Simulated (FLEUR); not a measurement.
System: TiAl, space group P-6m2 (No. 187).

The given structure:
```yaml
crystal:
  lattice:
    - [2.86726, 0.00000, 0.00000]
    - [-1.43363, 2.48312, 0.00000]
    - [0.00000, 0.00000, 4.67808]
  atoms:
    - { symbol: Ti, position: [0.00000, 0.00000, 0.00000] }
    - { symbol: Al, position: [0.33333, 0.66667, 0.50000] }
```

Calculation (FLEUR MaX-R8.1 (later development tree)): all-electron LAPW DFT, no spin polarisation; energies at scaled volumes of the given cell, shape and fractions fixed, counted from the fit's minimum, third-order Birch-Murnaghan fit. Level: SCAN.

- k mesh: 11×11×6
- occupations: Fermi–Dirac
- smearing width: 0.05 eV
- potentials: all electron
- program settings: basis FLAPW, kmax 4.3 1/bohr

Predict the energy against volume. The volume takes the values 15.65, 15.99, 16.65, 17.32, 17.65 Å³/atom.

A third-order Birch–Murnaghan fit gives V0 = 16.49 Å³/atom, B0 = 113 GPa and B′ = 3.7. The energy is 16.04 meV/atom at volume 15.65 Å³/atom and 26.05 meV/atom at 17.65 Å³/atom; the lowest computed point is at volume 16.65 Å³/atom (0.58 meV/atom), and no other minimum shows.

```
volume (Å³/atom)  energy (meV/atom)
           15.65              16.04
           15.99               5.59
           16.65               0.58
           17.32              13.69
           17.65              26.05
```

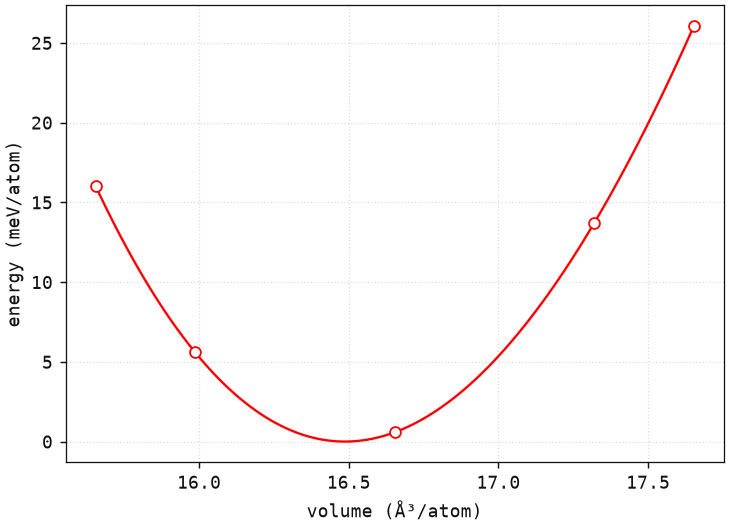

Caveats: the atomic fractions, and in a volume scan the shape, are frozen while scaling, which makes layered, chain and framework solids too stiff.
